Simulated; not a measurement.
## Two runs on ZrO2

System: ZrO2 (Imm2, 3 atoms in the cell).
Method of run 1: DFT PBE, scalar-relativistic, plane waves, PAW, no spin polarisation.

The structure derives from an entry of the Crystallography Open Database. Text and figures count atoms from 1; the logs count them from 0 in places.

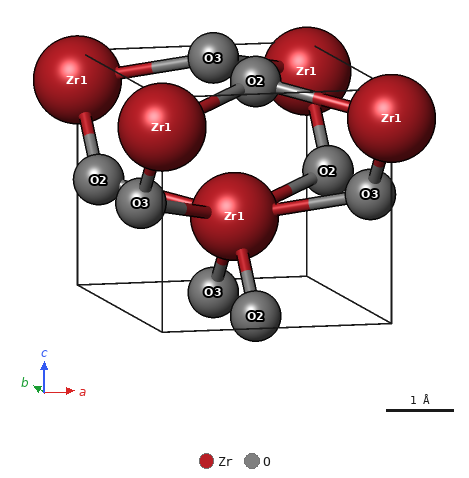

**Figure 1.** The structure (ball-and-stick view of the cell 2 times as large as that of the calculation, set on its symmetry axes, seen slightly off an axis; atoms are numbered from 1 in the order of the input). An atom can appear more than once, as a periodic image. Near neighbours in the periodic cell (some may lie outside the picture): Zr has 6 O at 1.85 to 2.24 Å; O has 3 Zr at 1.85 to 2.24 Å.

### The input, run 1
```yaml
crystal:
  lattice:
    - [0.0, 2.535, 2.535]
    - [2.535, 0.0, 2.535]
    - [2.535, 2.535, 0.0]
  atoms:
    - { symbol: Zr, position: [0.0, 0.0, -0.1255219138] }
    - { symbol: O, position: [0.25, 0.25, 0.25] }
    - { symbol: O, position: [0.75, 0.75, 0.75] }
basis:
  ecutwfc: 420
kpoints:
  mp_grid: { grid: [8, 8, 8] }
hamiltonian:
  xc: pbe
scf:
  occupations: { method: gaussian, width: 0.05 }
output:
  forces: true
  stress: true
  eigenvalues: true
```

Launched with:
```bash
dft run input.yaml --threads 1 --pin off --max-ram 2560MiB --backend cpu --events-out ev --progress --plain --runs-dir out
```

Hardware: 1 thread of Intel Xeon (Sapphire Rapids), 32 GiB of memory available, shared host.

### Output, shortened to warnings, some set-up lines, iterations and results (run 1)
```
Basis set: ecut = 420 eV, 609 PW (Γ), exchange–correlation on 48×48×48 points (8 copies of the dense FFT grid, shifted against one another)
Symmetry: 4 space group operations
k-points: 95 of 512 (time reversal used)
Initial density: superposition of atomic densities (neutral atoms: chi_scale 0, normalization atom), corrected by the library's trained network
[...]
SCF iter   1: F=—  HF=-5322.841620 eV  |F-HF|=—  |Δ(HF+E_count)|=         —  Δρ=3.95e-3  dr2=2.17e-3  ethr=1.77e-3  ⟨swp⟩=5.7  Hψ=7602  notcnv=0
SCF iter   2: F=—  HF=-5322.841896 eV  |F-HF|=—  |Δ(HF+E_count)|=   2.76e-4  Δρ=1.86e-3  dr2=3.87e-4  ethr=9.03e-6  ⟨swp⟩=2.5  Hψ=3421  notcnv=0
SCF iter   3: F=—  HF=-5322.842276 eV  |F-HF|=—  |Δ(HF+E_count)|=   3.80e-4  Δρ=1.06e-3  dr2=2.96e-4  ethr=1.61e-6  ⟨swp⟩=2.0  Hψ=2280  notcnv=0
SCF iter   4: F=—  HF=-5322.842225 eV  |F-HF|=—  |Δ(HF+E_count)|=   5.12e-5  Δρ=2.41e-4  dr2=7.48e-6  ethr=1.23e-6  ⟨swp⟩=2.0  Hψ=2123  notcnv=0
SCF iter   5: F=—  HF=-5322.842239 eV  |F-HF|=—  |Δ(HF+E_count)|=   1.40e-5  Δρ=3.55e-5  dr2=1.95e-7  ethr=3.12e-8  ⟨swp⟩=2.0  Hψ=2514  notcnv=0
SCF iter   6: F=-5322.842239 eV  HF=-5322.842239 eV  |F-HF|=1.63e-9  |Δ(HF+E_count)|=   3.80e-7  Δρ=4.89e-6  dr2=6.14e-9  ethr=4.17e-10  ⟨swp⟩=5.5  Hψ=6905  notcnv=0
SCF 1 converged in 6 iterations: F = -5322.842239 eV  dr2 = 6.14e-9
SCF converged after 6 iterations
Free energy (F): -5322.842239 eV
Harris-Foulkes:  -5322.842239 eV  (|F-HF|=1.63e-9)
Internal energy: -5322.842239 eV  (E = F + TS)
E sigma→0 (E₀):  -5322.842239 eV
Fermi energy:    13.934189 eV
--- Per-component energies (eV) ---
  E_band       = -57.808664
  E_kinetic    = 696.800503
  E_local      = -1189.821324  (includes V_loc(G=0)·N_el)
  E_nonlocal   = 172.716097
  E_hartree    = 399.562796
  E_xc         = -313.782149
  E_vxc        = -385.274054  (∫ρ·V_xc dr)
  E_paw        = -3270.094508  (= ΣΔE_a)
  E_vpaw       = -151.360368  (= ΣTr[D̂ρ^β])
  E_aug_tail   = 0.005076  (compensation charges beyond the density's cutoff)
  E_ewald      = -1818.228730
  E_smearing   = -0.000000  (= −TS)
  E_closure    = 0.000000  (closes the sum)
  Σ components = -5322.842239   (vs F -5322.842239, Δ=0.00e0)
--- Forces (eV/Å), atoms counted from 1 ---
  atom   1  Zr     4.11588965     4.11588965     0.00000000
  atom   2  O     -2.05792371    -2.05792371     2.53860623
  atom   3  O     -2.05792371    -2.05792371    -2.53860623
  max |Σ_I F_I| component: 4.22e-5 eV/Å
--- Stress (GPa, compression-positive) ---
       28.293702      15.114859       0.000000
       15.114859      28.293702       0.000000
       -0.000000       0.000000      38.462793
  P = ⅓ Tr σ = 31.6834 GPa (316.834 kbar)
```

Run 2 used a changed input.

### The two runs side by side

| quantity | run 1 | run 2 |
| --- | --- | --- |
| outcome | converged | converged |
| free energy per atom (eV) | −1774.2807 | −1774.5447 |
| gap on the mesh (eV) | 2.98 | 3.41 |
| pressure (GPa) | 31.68 | 12.51 |
| largest force (eV/Å) | 5.821 | 1.734 |
| SCF iterations | 6 | 6 |
| irreducible k-points | 95 | 95 |
| plane waves at Γ | 609 | 609 |
| wall time (shared host) | 2.8 s | 2.7 s |

Which change of the input explains these differences?

The change (lines with − go, lines with + come):
```diff
-    - { symbol: Zr, position: [0.0, 0.0, -0.1255219138] }
+    - { symbol: Zr, position: [0.0, 0.0, -0.0627609569] }
```

With the same functional and potentials, run 2 lies 263.9 meV per atom lower. The gap on the mesh goes from 2.98 to 3.41 eV. The pressure goes from 31.68 to 12.51 GPa. The largest force goes from 5.821 to 1.734 eV/Å. The number of SCF iterations is the same.

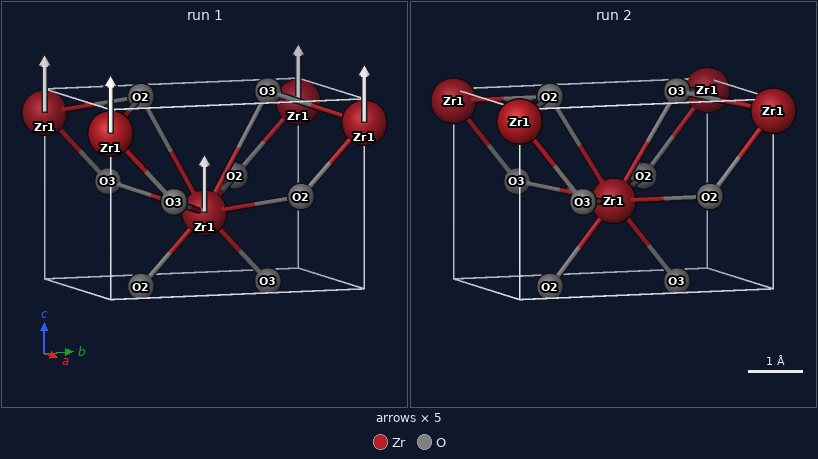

**Figure 2.** The two input geometries at one scale (ball-and-stick view of the cell 2 times as large as that of the calculation, set on its symmetry axes, seen slightly off an axis). The white arrows on the first give the shifts of the atoms relative to the cell, magnified 5 times. The atom that moves furthest is Zr1 (0.22 Å). O stays in place. The cell stays as it was. Among the contacts that change: Zr1–O2 2.576 → 2.383 Å.

### Output, shortened to warnings, some set-up lines, iterations and results (run 2)
```
Basis set: ecut = 420 eV, 609 PW (Γ), exchange–correlation on 48×48×48 points (8 copies of the dense FFT grid, shifted against one another)
Symmetry: 4 space group operations
k-points: 95 of 512 (time reversal used)
Initial density: superposition of atomic densities (neutral atoms: chi_scale 0, normalization atom), corrected by the library's trained network
[...]
SCF iter   1: F=—  HF=-5323.633673 eV  |F-HF|=—  |Δ(HF+E_count)|=         —  Δρ=2.63e-3  dr2=8.22e-4  ethr=1.77e-3  ⟨swp⟩=5.9  Hψ=7119  notcnv=0
SCF iter   2: F=—  HF=-5323.633855 eV  |F-HF|=—  |Δ(HF+E_count)|=   1.82e-4  Δρ=1.27e-3  dr2=2.02e-4  ethr=3.42e-6  ⟨swp⟩=2.1  Hψ=3407  notcnv=0
SCF iter   3: F=—  HF=-5323.634010 eV  |F-HF|=—  |Δ(HF+E_count)|=   1.56e-4  Δρ=7.67e-4  dr2=1.04e-4  ethr=8.43e-7  ⟨swp⟩=2.0  Hψ=2261  notcnv=0
SCF iter   4: F=—  HF=-5323.634041 eV  |F-HF|=—  |Δ(HF+E_count)|=   3.04e-5  Δρ=1.62e-4  dr2=2.54e-6  ethr=4.35e-7  ⟨swp⟩=2.0  Hψ=2121  notcnv=0
SCF iter   5: F=—  HF=-5323.633997 eV  |F-HF|=—  |Δ(HF+E_count)|=   4.34e-5  Δρ=2.82e-5  dr2=1.20e-7  ethr=1.06e-8  ⟨swp⟩=2.0  Hψ=2660  notcnv=0
SCF iter   6: F=-5323.633997 eV  HF=-5323.633997 eV  |F-HF|=1.13e-8  |Δ(HF+E_count)|=   1.40e-7  Δρ=8.41e-6  dr2=6.63e-9  ethr=4.17e-10  ⟨swp⟩=5.0  Hψ=6852  notcnv=0
SCF 1 converged in 6 iterations: F = -5323.633997 eV  dr2 = 6.63e-9
SCF converged after 6 iterations
Free energy (F): -5323.633997 eV
Harris-Foulkes:  -5323.633997 eV  (|F-HF|=1.13e-8)
Internal energy: -5323.633997 eV  (E = F + TS)
E sigma→0 (E₀):  -5323.633997 eV
Fermi energy:    14.167932 eV
--- Per-component energies (eV) ---
  E_band       = -56.693625
  E_kinetic    = 690.910096
  E_local      = -1145.492191  (includes V_loc(G=0)·N_el)
  E_nonlocal   = 171.596634
  E_hartree    = 380.290110
  E_xc         = -312.738664
  E_vxc        = -383.891561  (∫ρ·V_xc dr)
  E_paw        = -3269.239570  (= ΣΔE_a)
  E_vpaw       = -150.401190  (= ΣTr[D̂ρ^β])
  E_aug_tail   = 0.005042  (compensation charges beyond the density's cutoff)
  E_ewald      = -1838.965454
  E_smearing   = -0.000000  (= −TS)
  E_closure    = 0.000000  (closes the sum)
  Σ components = -5323.633997   (vs F -5323.633997, Δ=0.00e0)
--- Forces (eV/Å), atoms counted from 1 ---
  atom   1  Zr     1.22601571     1.22601571     0.00000000
  atom   2  O     -0.61301316    -0.61301316     0.56660343
  atom   3  O     -0.61301316    -0.61301316    -0.56660343
  max |Σ_I F_I| component: 1.06e-5 eV/Å
--- Stress (GPa, compression-positive) ---
       12.167373       3.922162      -0.000000
        3.922162      12.167373       0.000000
       -0.000000       0.000000      13.197653
  P = ⅓ Tr σ = 12.5108 GPa (125.108 kbar)
```

For run 1: The cell is under a pressure of 32 GPa at this level, so it is not at its volume of zero pressure. For run 2: The cell is under a pressure of 12.5 GPa at this level, so it is not at its volume of zero pressure.
